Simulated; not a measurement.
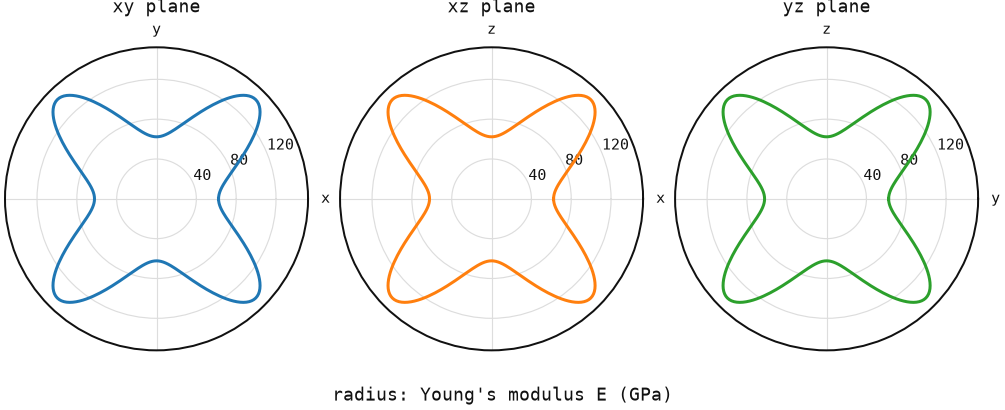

The figure shows the Young's modulus as a function of direction in the xy, xz and yz planes for AlCu₃, space group Pm-3m (No. 221).

Structure:
```yaml
crystal:
  lattice:
    - [3.63242, 0.00000, 0.00000]
    - [0.00000, 3.63242, 0.00000]
    - [0.00000, 0.00000, 3.63242]
  atoms:
    - { symbol: Al, position: [0.00000, 0.00000, 0.00000] }
    - { symbol: Cu, position: [0.50000, 0.50000, 0.00000] }
    - { symbol: Cu, position: [0.50000, 0.00000, 0.50000] }
    - { symbol: Cu, position: [0.00000, 0.50000, 0.50000] }
```

How it was computed, with an electronic-structure code: elastic stress-strain coefficients at zero temperature from small strains of the given cell, Voigt order xx yy zz yz xz xy, Cartesian axes of the cell vectors; plane waves with PAW datasets, Γ-centred k mesh. Level: PBEsol, no spin polarisation.

wave cutoff 420 eV; k mesh 12×12×12; occupations Fermi–Dirac; smearing width 0.15 eV; ions relaxed; strain amplitude 0.005.

This calculation gives: bulk modulus 152.1 GPa, shear modulus 54.3 GPa, least Young's modulus over all directions 62.3 GPa and largest 243.2 GPa.

Now the level changes from PBEsol to LDA, and the cell is that level's own (11.56 against 11.98 Å³/atom). How do these quantities change?

The bulk modulus rises from 152.1 to 167.1 GPa (+10 %), the shear modulus rises from 54.3 to 57.8 GPa (+6.4 %), the least Young's modulus over all directions rises from 62.3 to 67.5 GPa (+8.3 %) and the largest rises from 243.2 to 258.2 GPa (+6.2 %).

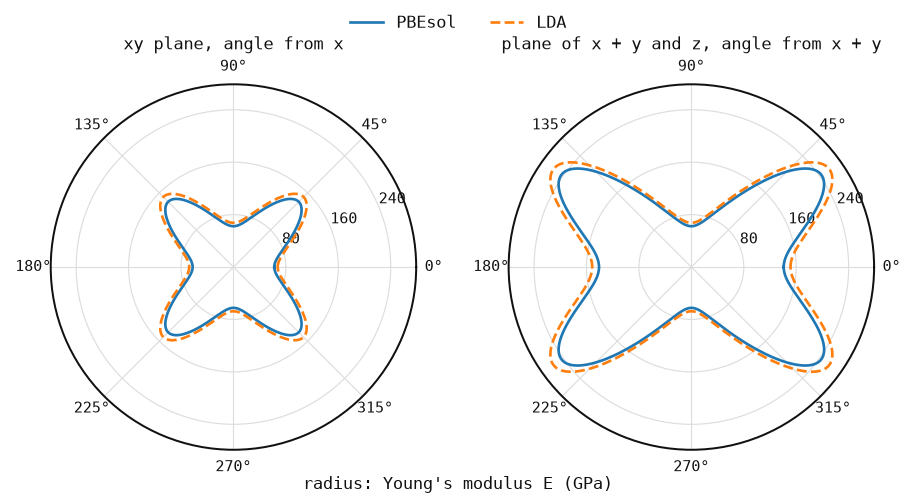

The two results together.

For both, limits of the calculation: metal sensitive to the k mesh.

Wall times with 4 atoms in the input: LDA elastic-constant run, 79 s on one thread of Intel Xeon Platinum 8488C (Sapphire Rapids); PBEsol elastic-constant run, 2.2 min on one thread of AMD EPYC 7R43 (Zen 3). Launch command: `dft run input.yaml --threads 1 --pin off --max-ram 3072MiB --backend cpu --events-out ev --progress --plain --runs-dir out`. The times give a sense of scale, and aren't a controlled comparison. The hosts were shared, and the program was a development build.
